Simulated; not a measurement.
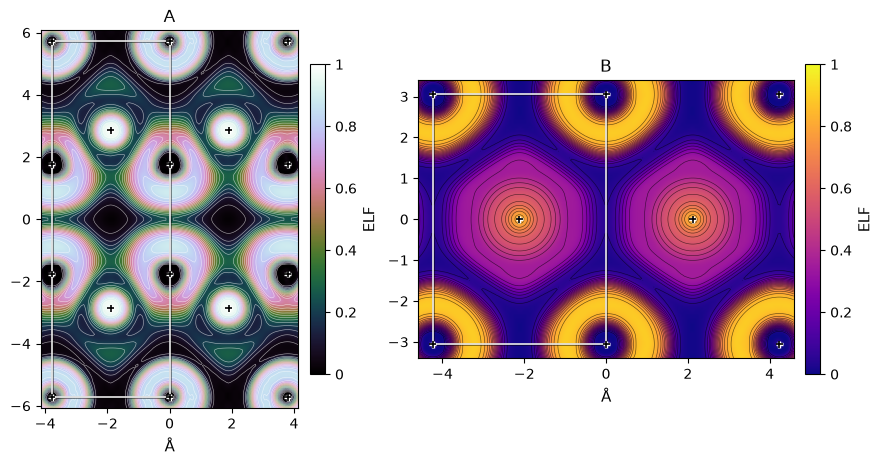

The electron localisation function of 2 systems, each on a plane through atoms (crosses mark nuclei in the plane).

Computed with an electronic-structure code, DFT r2SCAN, scalar-relativistic, plane waves, PAW.

System 1: SrCo₂P₂, the (010) plane of the conventional cell. Space group I4/mmm; spin-polarised.

```
Sr Co P
1.0
     3.79299    0.00000    0.00000
     0.00000    3.79299    0.00000
     0.00000    0.00000   11.45042
Sr Co P
2 4 4
Cartesian
  0.0000 0.0000 0.0000
  1.8965 1.8965 5.7252
  0.0000 1.8965 2.8626
  1.8965 0.0000 8.5878
  1.8965 0.0000 2.8626
  0.0000 1.8965 8.5878
  0.0000 0.0000 3.9638
  1.8965 1.8965 9.6890
  0.0000 0.0000 7.4866
  1.8965 1.8965 1.7614
```

System 2: CsAu, the (101) plane of the conventional cell. Space group P4/mmm; changed on purpose from its base cell (uniaxial strain along a, b, c and atoms relaxed: +3.0 %).

Q: Match each panel to its system.

A: Panel A is system 1, SrCo₂P₂: the plane holds Sr, Co and P. Co–P (2.19 Å): the ELF peaks at about 0.75 in the valence shell of P, 0.8 Å from its nucleus, and is about 0.50 at the midpoint. Panel B is system 2, CsAu: the plane holds Cs and Au. Cs–Au (3.72 Å): the ELF is about 0.05 at the midpoint; no localised pair shows between them.

Time and hardware: of two timed runs behind this (inputs of 2 to 5 atoms), the shorter took 21 s of wall time and the longer 5.2 min, on 1 to 2 threads of Intel Xeon Platinum 8259CL (Skylake/Cascade Lake) or Intel Xeon Platinum 8488C (Sapphire Rapids). Among them: r2SCAN cell relaxation, 21 s on one thread. The hosts were shared, so the times are rough. The program was a development build.
